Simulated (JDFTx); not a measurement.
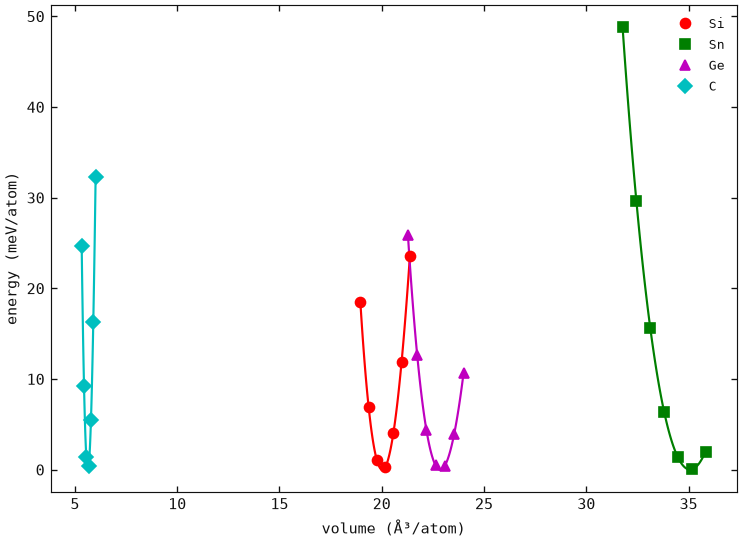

Computed with JDFTx 1.7.0 (patched build): plane-wave DFT, no spin polarisation; energies at scaled volumes of the given cell, shape and fractions fixed, counted from the fit's minimum, third-order Birch-Murnaghan fit. Level: PBEsol.

occupations Fermi–Dirac; smearing width 0.05 eV; potentials PseudoDojo SR PBEsol 0.4.1 standard.

Figure. Energy against volume, with one curve for each element, for C, Ge, Si and Sn (all in space group Fd-3m (No. 227)).

Settings that differ: Si: density cutoff 3920 eV, wave cutoff 490 eV, k mesh 8×8×8; Sn: density cutoff 7840 eV, wave cutoff 980 eV, k mesh 7×7×7; Ge: density cutoff 8490 eV, wave cutoff 1060 eV, k mesh 8×8×8; C: density cutoff 8930 eV, wave cutoff 1120 eV, k mesh 13×13×13.

The fitted equilibrium volumes, smallest first, are C 5.633, Si 20.029, Ge 22.861, Sn 35.077 Å³/atom. The fitted bulk moduli, smallest first, are Sn 41.2, Ge 66.1, Si 93.4, C 449.0 GPa.
